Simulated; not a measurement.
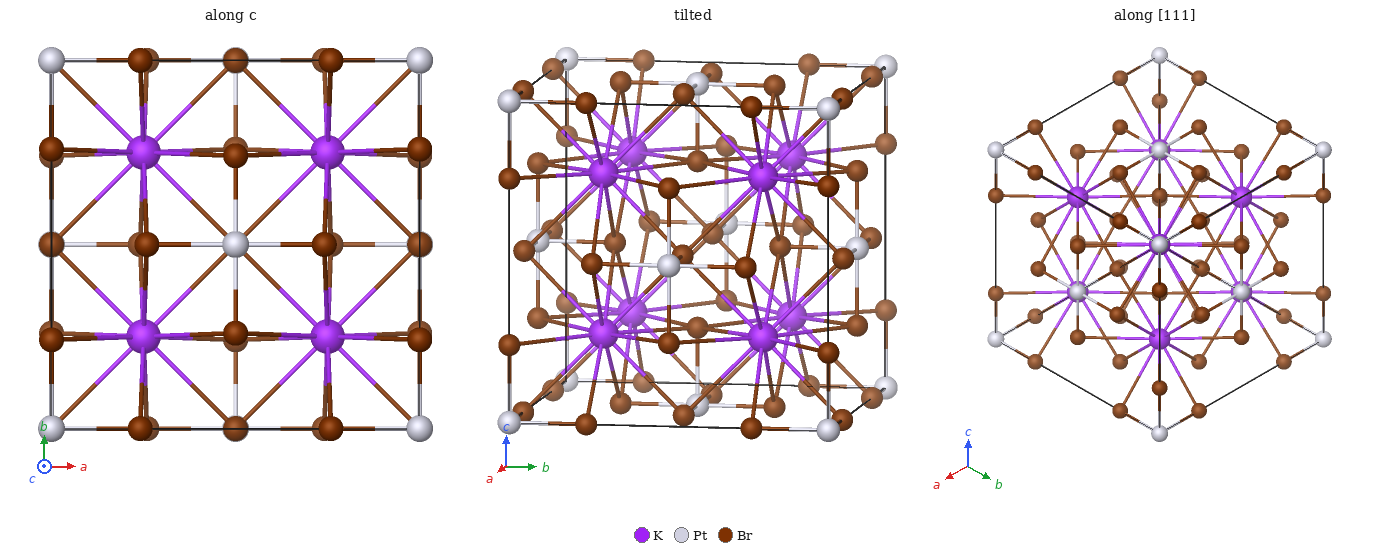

The crystal in a ball-and-stick representation, seen along the c axis, slightly off an axis and along [111]. Atoms at the boundary of the conventional unit cell (the box) are drawn once for each face, edge or corner they touch.

Edges and angles: a = 10.35 Å, b = 10.35 Å, c = 10.35 Å, α = 90.00°, β = 90.00°, γ = 90.00°.

The composition is K$_{2}$PtBr$_{6}$.

Which Bravais lattice does it have?

Answer. Face-centred cubic.

What lies around Br?

Answer. Four K and one Pt in a distorted square pyramidal arrangement (about 3.7 Å to K, 2.5 Å to Pt).

Describe the bonded network.

Answer. With all bonds counted the structure is a three-dimensional framework. Leaving out the bonds to K, what remains is separate PtBr6 groups.

The model was built from a structure as deposited in the Crystallography Open Database. The atoms were relaxed in a fixed cell with DFT, PBE, plane-wave PAW, scalar-relativistic.

The run behind this (9 atoms in its input) took 13 s of wall time on one thread of AMD EPYC 9R45 (Zen 5). The host was shared, so the time is rough. The program was a development build.
